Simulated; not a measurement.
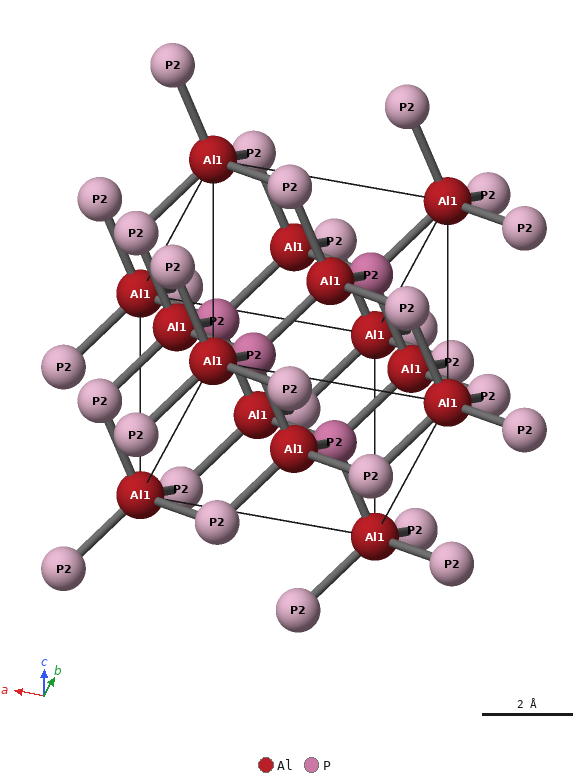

**Figure 1.** The structure as given in the input (ball-and-stick view of the cell 4 times as large as that of the calculation, set on its symmetry axes, seen at an oblique angle; neighbours outside the cell are drawn fainter; atoms are numbered from 1 in the order of the input). An atom can appear more than once, as a periodic image. Near neighbours in the periodic cell (some may lie outside the picture): Al has 4 P at 2.37 Å; P has 4 Al at 2.37 Å.

## AlP: single-point calculation

System: AlP (2 atoms in the cell).
Method: DFT, r2SCAN, paw_fr, spin-orbit coupling.

The structure derives from an entry of the Crystallography Open Database. Figures and captions count atoms from 1; the log counts them from 0 in places.

Output
```
Engine: dft, aarch64-unknown-linux-gnu
Pseudopotentials: kind: paw_fr
Pseudopotential: Al, paw_fr, valence charge 3, recommended cutoff 500 eV (meta_gga), Al.paw#standard-fr
Pseudopotential: P, paw_fr, valence charge 5, recommended cutoff 500 eV (meta_gga), P.paw#standard-fr
Functional definition: r2SCAN
  parameter k0 = 0.174
  parameter k1 = 0.065
  parameter a1 = 4.9479
  exchange = r2scan_x(k0 = k0, k1 = k1, a1 = a1)
  correlation = r2scan_c
non-collinear run that drives no moment, with spin-orbit: no starting moment large enough to seed its density (crystal.atoms[].spin), no starting occupations that ask for one, no magnetisation constraint and no magnetic field, so the semilocal B_xc is pinned to zero
Crystal: 2 atoms, lattice volume = 41.108 Å³
Basis set: ecut = 500 eV, 1037 PW (Γ), exchange–correlation on 200×200×200 points (64 copies of the dense FFT grid, shifted against one another)
Bands: 16, of which v1, the nominal top of the filled ones, is band 8 counted from 1 (7 counted from 0)
Symmetry: 24 space group operations + 24 with time reversal
Magnetic group: BNS 216.75 (UNI 1577), of the structure as read, at distance tolerance 3.5e-5 Å
k-points: 29 of 512 (time reversal used)
Projection manifold: j_resolved (fully-relativistic pseudo-atomic orbitals)
Non-local potential: Al, projectors of the file, l = 0: 2, l = 1: 4, l = 2: 2
Non-local potential: P, projectors of the file, l = 0: 2, l = 1: 4, l = 2: 4
PAW form: soft (Blöchl's): semilocal exchange-correlation on the pseudo side does not see the compensation charge
PAW frozen core: Al, regenerated for the run's functional (the file was generated under x = pbe(κ = 0.804, μ = 0.2195149727645171), c = pbe(β = 0.06672455060314922))
PAW frozen core: P, regenerated for the run's functional (the file was generated under x = pbe(κ = 0.804, μ = 0.2195149727645171), c = pbe(β = 0.06672455060314922))
PAW one-centre angular grid: Al, 302 points (default); XC on 224 Gauss nodes
PAW one-centre angular grid: P, 302 points (default); XC on 160 Gauss nodes
Initial density: superposition of atomic densities (chi_scale 0.1, normalization cell, long waves kept (reshape's long-wave potential 0.00 eV rms))
Initial wavefunctions: pseudopotential atomic-orbital guess
Functional: x = r2scan, c = r2scan; τ floored in thin density (d = 2e-4 eV/Å³)
SCF iter   1: F=-1300.467630 eV  HF=-1300.765309 eV  |F-HF|=2.98e-1  |Δ(HF+E_count)|=         —  Δρ=4.41e-2  dr2=1.02e0  dr2_τ=5.41e-3  dr2_m=0.00e0 (ungated)  ethr=3.10e-3  |M|=0.00e0 ∫|m|=0.00e0 μB  |m|>n=0.0e0 m-floor=0.0e0 τ_xc=0.0e0  β_m=0.30  ⟨swp⟩=7.4  Hψ=3671  notcnv=0
preconditioner: auto → none  [insulator: Δε(μ)=2.312 eV  Ē_g=10.833 eV  σ=0.020 eV  W_gap=1.00  n_scr=8 (ndim 8)  ℏωp=16.4 eV  f_vac=0.000  D(μ)=0.00/eV (n_scr^D=0)  ε∞_Penn≈3.3]
SCF iter   2: F=-1300.635870 eV  HF=-1300.639417 eV  |F-HF|=3.55e-3  |Δ(HF+E_count)|=   1.26e-1  Δρ=2.82e-2  dr2=3.19e-1  dr2_τ=5.81e-4  dr2_m=0.00e0 (ungated)  ethr=3.10e-3  |M|=0.00e0 ∫|m|=0.00e0 μB  |m|>n=0.0e0 m-floor=0.0e0 τ_xc=0.0e0  β_m=0.48  ⟨swp⟩=2.8  Hψ=1169  notcnv=0  defer=90
SCF iter   3: F=-1300.673206 eV  HF=-1300.669040 eV  |F-HF|=4.17e-3  |Δ(HF+E_count)|=   2.96e-2  Δρ=8.22e-3  dr2=1.91e-2  dr2_τ=9.42e-5  dr2_m=0.00e0 (ungated)  ethr=3.10e-3  |M|=0.00e0 ∫|m|=0.00e0 μB  |m|>n=0.0e0 m-floor=0.0e0 τ_xc=0.0e0  β_m=0.61  ⟨swp⟩=3.0  Hψ=866  notcnv=0  defer=90
SCF iter   4: F=-1300.673860 eV  HF=-1300.673937 eV  |F-HF|=7.67e-5  |Δ(HF+E_count)|=   4.90e-3  Δρ=6.28e-4  dr2=1.98e-4  dr2_τ=2.01e-6  dr2_m=0.00e0 (ungated)  ethr=2.39e-4  |M|=0.00e0 ∫|m|=0.00e0 μB  |m|>n=0.0e0 m-floor=0.0e0 τ_xc=0.0e0  β_m=0.81  ⟨swp⟩=3.8  Hψ=934  notcnv=0  defer=90
SCF iter   5: F=-1300.673896 eV  HF=-1300.673894 eV  |F-HF|=1.93e-6  |Δ(HF+E_count)|=   4.32e-5  Δρ=1.02e-4  dr2=2.47e-6  dr2_τ=2.11e-8  dr2_m=0.00e0 (ungated)  ethr=2.48e-6  |M|=0.00e0 ∫|m|=0.00e0 μB  |m|>n=0.0e0 m-floor=0.0e0 τ_xc=0.0e0  β_m=0.81  ⟨swp⟩=2.2  Hψ=746  notcnv=0  defer=90
SCF iter   6: F=-1300.673897 eV  HF=-1300.673897 eV  |F-HF|=7.67e-8  |Δ(HF+E_count)|=   2.69e-6  Δρ=1.40e-5  dr2=3.28e-8  dr2_τ=1.32e-9  dr2_m=0.00e0 (ungated)  ethr=1.25e-9  |M|=0.00e0 ∫|m|=0.00e0 μB  |m|>n=0.0e0 m-floor=0.0e0 τ_xc=0.0e0  β_m=0.90  ⟨swp⟩=12.5  Hψ=3163  notcnv=0
SCF iter   7: F=-1300.673897 eV  HF=-1300.673897 eV  |F-HF|=1.73e-11  |Δ(HF+E_count)|=   8.83e-8  Δρ=6.98e-7  dr2=1.84e-10  dr2_τ=1.39e-11  dr2_m=0.00e0 (ungated)  ethr=4.10e-10  |M|=0.00e0 ∫|m|=0.00e0 μB  |m|>n=0.0e0 m-floor=0.0e0 τ_xc=0.0e0  ⟨swp⟩=2.8  Hψ=1590  notcnv=0
SCF 1 converged in 7 iterations: F = -1300.673897 eV  dr2 = 1.84e-10
  greatest PAW one-centre occupation: 0.776 electrons in one spin orbital (limit 2), on the P atom at site 1 (counted from 0), in its partial waves of l = 0
```

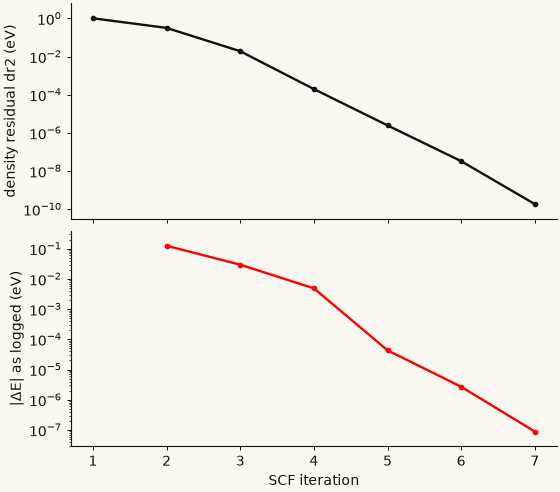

**Figure 2.** Convergence of the self-consistent field: density residual dr2 and size of the energy change against the SCF iteration. The residual falls at every step.

```
SCF converged after 7 iterations
Magnetization: |M| = 0.0000 μB,  M = (+0.0000, +0.0000, +0.0000) μB
Absolute magnetization: 0.0000 μB (∫|m|)
  site 0: m = (+0.0000, +0.0000, +0.0000) μB, |m| = 0.0000 μB  (R = 0.98 Å)
  site 1: m = (+0.0000, +0.0000, +0.0000) μB, |m| = 0.0000 μB  (R = 0.98 Å)
Free energy (F): -1300.673897 eV
Harris-Foulkes:  -1300.673897 eV  (|F-HF|=1.73e-11)
Internal energy: -1300.673897 eV  (E = F + TS)
E sigma→0 (E₀):  -1300.673897 eV
Fermi energy:    5.760765 eV
--- Per-component energies (eV) ---
  E_band       = 1.708446
  E_kinetic    = 93.924976
  E_local      = -82.320920  (includes V_loc(G=0)·N_el)
  E_nonlocal   = 43.315076
  E_hartree    = 25.365576
  E_xc         = -95.641267
  E_vxc        = -96.654603  (∫ρ·V_xc dr)
  E_paw        = -1048.686721  (= ΣΔE_a)
  E_vpaw       = -11.363242  (= ΣTr[D̂ρ^β])
  E_aug_tail   = -0.000000  (compensation charges beyond the density's cutoff)
  E_vtau       = 4.076087  (kinetic-family band-sum trace: ∫τ·v_τ [+ j·A + Jᵃ·Aᵃ] dr)
  E_ewald      = -236.479963
  E_core_change = -0.150654  (= ΣΔE_core)
  E_smearing   = -0.000000  (= −TS)
  E_closure    = 0.000000  (closes the sum)
  Σ components = -1300.673897   (vs F -1300.673897, Δ=0.00e0)
--- Forces (eV/Å), atoms counted from 1 ---
  atom   1  Al    -0.00000000     0.00000000     0.00000000
  atom   2  P      0.00000000    -0.00000000    -0.00000000
  max |Σ_I F_I| component: 3.70e-17 eV/Å
--- Stress (GPa, compression-positive) ---
        0.007766       0.000000      -0.000000
        0.000000       0.007766       0.000000
       -0.000000       0.000000       0.007766
  P = ⅓ Tr σ = 0.0078 GPa (0.078 kbar)
--- Band table (eV; the first three rows and the last of 29) ---
  k-point 0: bands = ["-7.1471", "-7.1471", "4.7491", "4.7491", "4.8071", "4.8071", "4.8071", "4.8071", "8.6964", "8.6964", "9.7171", "9.7171", "9.7432", "9.7432", "9.7432", "9.7432"]
  k-point 1: bands = ["-6.9693", "-6.9693", "3.5761", "3.5761", "4.6178", "4.6178", "4.6554", "4.6554", "9.0173", "9.0173", "10.0197", "10.0197", "10.0377", "10.0379", "10.3622", "10.3622"]
  k-point 2: bands = ["-6.4699", "-6.4699", "1.5786", "1.5786", "4.3144", "4.3144", "4.3517", "4.3517", "8.5913", "8.5913", "10.3358", "10.3358", "10.3517", "10.3519", "12.3192", "12.3192"]
  k-point 28: bands = ["-4.7012", "-4.6990", "-0.2098", "-0.1953", "1.5347", "1.5565", "1.9326", "1.9394", "9.4879", "9.4882", "11.2129", "11.2326", "11.3708", "11.3724", "11.7025", "11.7131"]
```

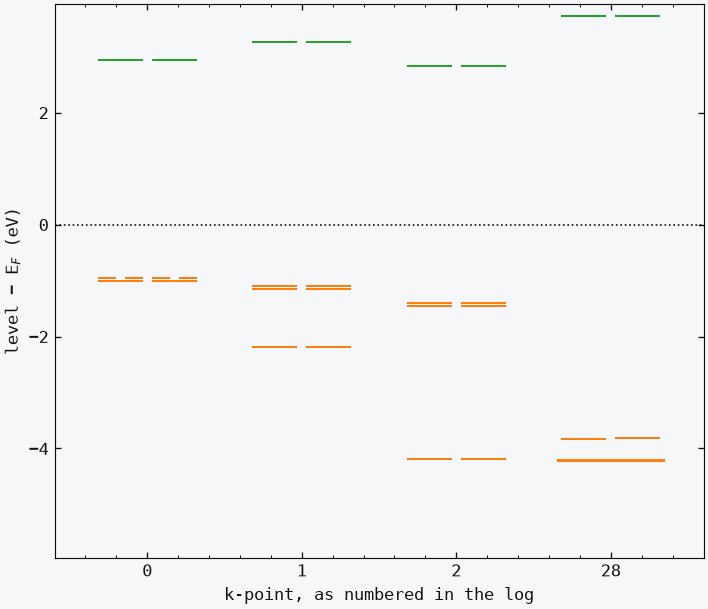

**Figure 3.** Kohn–Sham levels near the Fermi level (dotted) at the few k-points that the log prints; levels within 0.02 eV of each other stand side by side. Among these points the highest filled and lowest empty levels are 3.78 eV apart; the gap on the full mesh, 1.91 eV, has an edge at a point that isn't printed.

This output came from the following input.

The input
```yaml
crystal:
  lattice:
    - [0.0, 2.7392606374, 2.7392606374]
    - [2.7392606374, 0.0, 2.7392606374]
    - [2.7392606374, 2.7392606374, 0.0]
  atoms:
    - { symbol: Al, position: [0.0, 0.0, 0.0] }
    - { symbol: P, position: [0.75, 0.75, 0.75] }
basis:
  ecutwfc: 500
  ecutrho_ratio: 12
kpoints:
  mp_grid: { grid: [8, 8, 8] }
hamiltonian:
  xc: r2scan
  pseudopotentials: { kind: paw_fr }
scf:
  occupations: { method: gaussian, width: 0.02 }
  lower_state_search: "off"
output:
  forces: true
  eigenvalues: true
  stress: true
magnetization:
  noncollinear: true
  spin_orbit: true
```

Run as:
```bash
dft run input.yaml --threads 2 --pin off --max-ram 5120MiB --backend cpu --events-out ev --progress --plain --runs-dir out
```

Summary

- outcome: converged
- space group (tolerance 0.01 Å): F-43m (216)
- electrons treated: 8
- free energy: −1300.6739 eV
- Fermi energy: 5.761 eV
- gap on the k-point mesh: 1.91 eV
- net moment of the cell: 0.00 μB
- integrated absolute moment: 0.00 μB
- pressure: 0.01 GPa
- largest force (length of the vector): under 0.001 eV/Å
- hardware: 2 threads of Arm Neoverse V1, 24 GiB of memory available, shared host
- wall time: 16 s (CPU time 31 s)
- peak memory: 1 GiB

Remarks

Settings chosen away from the usual ones: scf.lower_state_search set to off; hamiltonian.pseudopotentials set to {"kind": "paw_fr"}; magnetization set to {"noncollinear": true, "spin_orbit": true}; basis.ecutrho_ratio set to 12.
